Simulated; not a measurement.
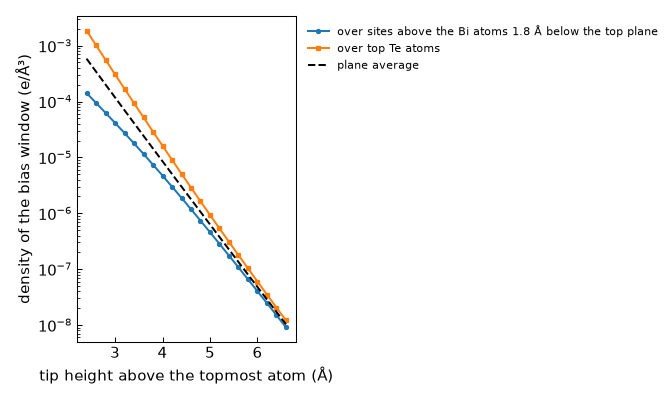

Approach curves over monolayer BiTeBr at a sample bias of −1.45 V.

Images follow the Tersoff–Hamann model: the current is the local density of the sample's states between the Fermi level and the bias, at the tip's centre. Zero bias is put in the middle of the gap by convention. Bias windows are sharp sums over the levels of the k mesh.

All numbers here come from DFT PBE+D3(BJ), scalar-relativistic, plane waves, PAW. Cutoff 420 eV, 24 × 24 k-points, Gaussian smearing 0.05 eV, dipole correction. No spin polarisation. Spin–orbit coupling is left out; with Bi and Te it can shift levels and gaps. The run couldn't confirm all of its levels under its output density. The run warns that the functional's potential is rough in the thin density of the vacuum, where the tip is; weak contrasts and barriers may feel it.

```
CELL_PARAMETERS angstrom
4.27562 0.00000 0.00000
-2.13781 3.70280 0.00000
0.00000 0.00000 23.60202
ATOMIC_POSITIONS crystal
Br 0.66667 0.33333 0.42369
Bi 0.00000 0.00000 0.50130
Te 0.33333 0.66667 0.57631
```

**Estimate the decay constant and the apparent barrier, and compare with the vacuum level, which the run puts 4.86 eV above zero bias.**

Near 4 Å the plane average falls as exp(−2.62 z/Å), a factor of 14 per ångström, which gives an apparent barrier of 6.5 eV (0.952 eV Å² times the slope squared). The highest filled states lie 5.72 eV under the vacuum level. The apparent barrier is above 5.72 eV. At 4 Å the 0.24 eV of states nearest the highest filled state carry 63 % of the density.

Cost: 3 timed runs behind this (inputs of 3 atoms) took 19 s to 1.7 min of wall time each, on one thread of Arm Neoverse V2. Among them: PBE+D3(BJ) relaxation, 19 s. Launch command: `dft run input.yaml --threads 1 --pin off --max-ram 2211MiB --backend cpu --events-out ev --progress --plain --runs-dir out`. The hosts were shared with other jobs. The program was a development build.
